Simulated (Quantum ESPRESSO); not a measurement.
## TiSi2: 7 runs along one coordinate

System: TiSi2 (Cmcm, 6 atoms in the cell).
Method: Kohn-Sham DFT of a periodic cell, PBEsol, GBRV 1.5 PBEsol, no spin polarisation (Quantum ESPRESSO 7.5).

The 7 runs differ only in the geometry, by an even scaling of the cell at fixed fractional positions. The structure derives from a Materials Project entry.

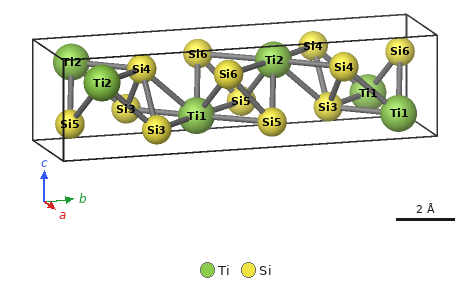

Figure 1. The structure of run 4 (ball-and-stick view of the cell 2 times as large as that of the calculation, set on its symmetry axes, seen slightly off an axis; atoms are numbered from 1 in the order of the input). An atom can appear more than once, as a periodic image.

**Input of run 4**
```
&CONTROL
  calculation = 'scf'
  prefix = 'pwscf'
  outdir = './tmp'
  pseudo_dir = './pseudo'
  tstress = .true.
  disk_io = 'nowf'
/
&SYSTEM
  ibrav = 0
  nat = 6
  ntyp = 2
  ecutwfc = 45
  ecutrho = 360
  nbnd = 28
  occupations = 'smearing'
  smearing = 'fd'
  degauss = 0.00367493
/
&ELECTRONS
  conv_thr = 1.2d-09
  electron_maxstep = 120
  mixing_beta = 0.5
/
ATOMIC_SPECIES
Ti    47.8670 ti_pbesol_v1.4.uspp.F.UPF
Si    28.0850 si_pbesol_v1.uspp.F.UPF
CELL_PARAMETERS angstrom
   1.7651050250   -6.7592815350    0.0000000000
   1.7651050250    6.7592815350    0.0000000000
   0.0000000000    0.0000000000    3.5651739700
ATOMIC_POSITIONS crystal
Ti     0.1031180800    0.8968819200    0.2500000000
Ti     0.8968819200    0.1031180800    0.7500000000
Si     0.7503148200    0.2496851800    0.2500000000
Si     0.2496851800    0.7503148200    0.7500000000
Si     0.4417485500    0.5582514500    0.2500000000
Si     0.5582514500    0.4417485500    0.7500000000
K_POINTS automatic
8 8 8 0 0 0
```

Command:
```bash
OMP_NUM_THREADS=1 mpirun -n 2 pw.x -nk 2 -in pw.in > pw.out
```

Run 6 differs from it as follows:
```diff
-   1.7651050250   -6.7592815350    0.0000000000
-   1.7651050250    6.7592815350    0.0000000000
-   0.0000000000    0.0000000000    3.5651739700
+   1.7883327548   -6.8482296503    0.0000000000
+   1.7883327548    6.8482296503    0.0000000000
+   0.0000000000    0.0000000000    3.6120895340
```

**Results, with one run withheld**

| run | volume per atom (Å³) | free energy per atom, from the lowest run given (meV) | pressure (GPa) |
| --- | --- | --- | --- |
| 1 | 13.328 | 14.40 | 7.65 |
| 2 | 13.611 | 4.14 | 4.00 |
| 3 | 13.895 | 0.00 | 0.72 |
| 4 | 14.179 | 1.36 | −2.22 |
| 5 | 14.462 | 7.66 | −4.86 |
| 6 | 14.746 | ? | ? |
| 7 | 15.029 | 33.14 | −9.37 |

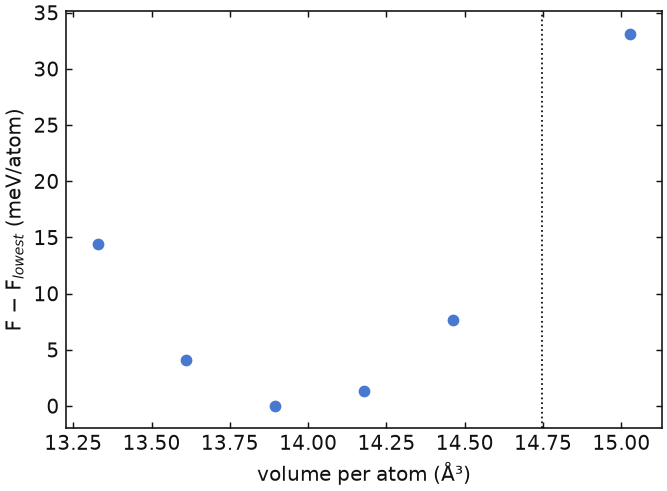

Figure 2. Free energy per atom of the runs given; the dotted line marks run 6.

Fit the runs given and predict run 6.

A cubic polynomial in V^(−2/3) (the Birch–Murnaghan form), fitted to the 6 runs given, misses them by at most 0.01 meV per atom. With x = V^(−2/3) − 0.17162 Å⁻², it reads F = 0.18919 − 826.9 x + 4.9047e+05 x² + 4.1047e+05 x³ (meV per atom). At run 6 it gives 18.43 meV per atom, and the run itself gives 18.40. The slope of the fit gives a pressure −dF/dV of −7.24 GPa there, and the run prints −7.24 GPa. The fit has its minimum at 13.962 Å³ per atom, where V d²F/dV² gives 149 GPa. Cell shape and fractional positions are held, so this is the stiffness under even scaling; the relaxed bulk modulus wasn't computed.

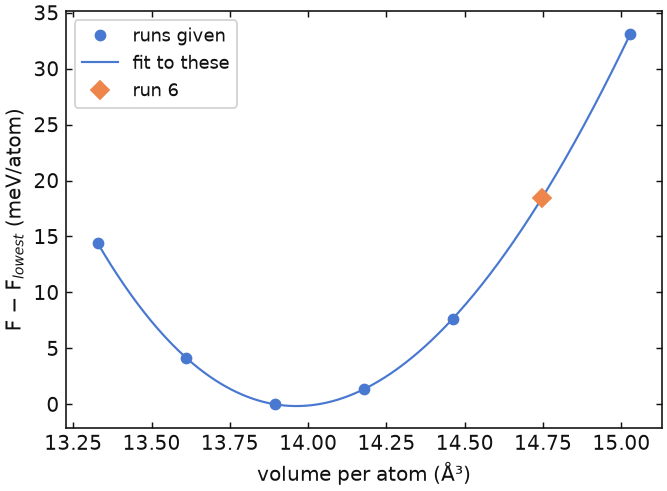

Figure 3. The fit and the withheld run.

**Some lines of the output (run 6)**
```
[...]
     total energy              =    -276.73615644 Ry
     total energy              =    -276.80831415 Ry
     total energy              =    -276.81417314 Ry
     total energy              =    -276.81821115 Ry
     total energy              =    -276.81889345 Ry
     total energy              =    -276.81899415 Ry
     total energy              =    -276.81903187 Ry
     total energy              =    -276.81903344 Ry
     total energy              =    -276.81903389 Ry
     the Fermi energy is    12.2837 ev
!    total energy              =    -276.81903392 Ry
     The total energy is F=E-TS. E is the sum of the following terms:
     Computing stress (Cartesian axis) and pressure
          total   stress  (Ry/bohr**3)                   (kbar)     P=      -72.38
```

Notes on the run: negative rho.

Timing: 7 timed runs behind this (PBEsol single point; inputs of 6 atoms) needed 77 to 81 s of wall time each (median 79 s), on 2 MPI ranks of Intel Xeon 6975P-C (Granite Rapids). The hosts were shared with other jobs, which can slow a run.
